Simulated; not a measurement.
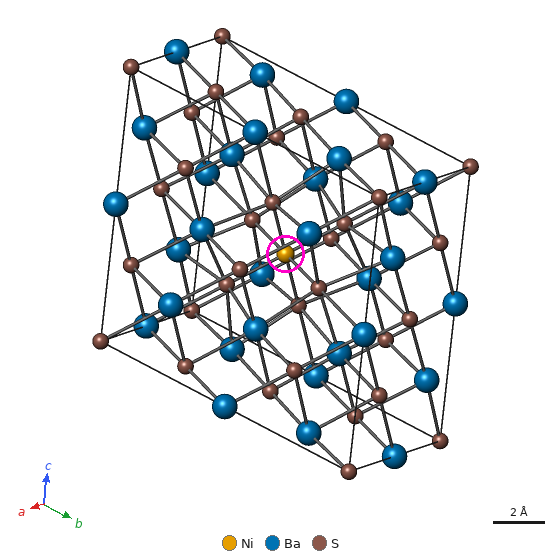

The image is a ball-and-stick drawing of a crystal, viewed slightly off an axis. Atoms at the boundary of the supercell (the box) are drawn once for each face, edge or corner they touch. The host is BaS, in a cell of 32 sites, and the cell carries a charge of +1. A ring marks the defect's site.

**What imperfection does the supercell contain?**

Nickel on a barium site (a substitutional impurity). It is bonded to six S in an octahedral arrangement at about 2.7 Å.

Theory: DFT PBE, scalar-relativistic, plane waves, PAW. Numerical settings: plane-wave cutoff 420 eV, a 2×2×2 sampling of the Brillouin zone, Gaussian smearing of 0.01 eV, collinear spins.

**Is the defect magnetic?**

Yes, 1.0 μB in the cell.

The atoms were relaxed in the host's cell with the program, DFT PBE, scalar-relativistic, plane waves, PAW.

Time and hardware: the PBE relaxation behind this (32 atoms in its input) needed 49 s (wall time) on 4 threads of Arm Neoverse V2, with a peak memory of 3.3 GiB. The machine was shared with other jobs. The program was a development build.
